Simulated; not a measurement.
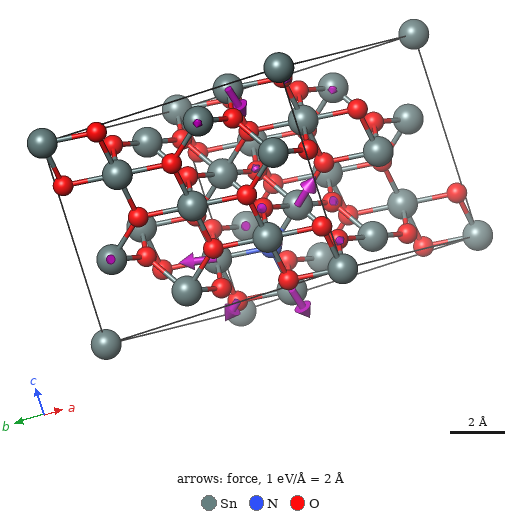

Starting geometry of a defect cell of composition Sn$_{16}$NO$_{31}$ with the computed forces as purple arrows. The picture is a ball-and-stick view of the cell of the calculation, seen from a free direction.

Case: N on a O site (f), charge +0, atoms relaxed at the host's cell.

Level of theory: DFT PBE, scalar-relativistic, plane waves, PAW. Set-up: plane-wave cutoff 420 eV; k-point mesh 2 × 2 × 2; occupations gaussian; smearing width 0.01 eV; mesh shifted by (0.5, 0.5, 0.5); collinear spin; atoms relaxed in a fixed cell; force threshold 0.025 eV/Å; at most 45 steps.

Question: What follows when this structure is relaxed?

Answer: It isn't relaxed: the largest force vector, on Sn atoms, is 0.73 eV/Å. The final displacements follow the starting forces only in part (cosine between the two patterns 0.77). The energy falls by 59.7 meV per cell of the calculation in 3 geometry steps. The largest force component goes from 0.61 to 0.011 eV/Å. The largest move is that of a Sn atom, 0.049 Å along [0 −1 1]. By element the largest moves are Sn 0.049 Å, O 0.032 Å, N 0.019 Å. The cell doesn't change. Some distances before and after: N–Sn 2.089 → 2.129 Å, O–Sn 2.093 → 2.064 Å, O–Sn 2.093 → 2.100 Å. Cost: 3.7 min on 4 threads of Arm Neoverse V2, with other jobs on the host, peak memory 3.2 GiB.
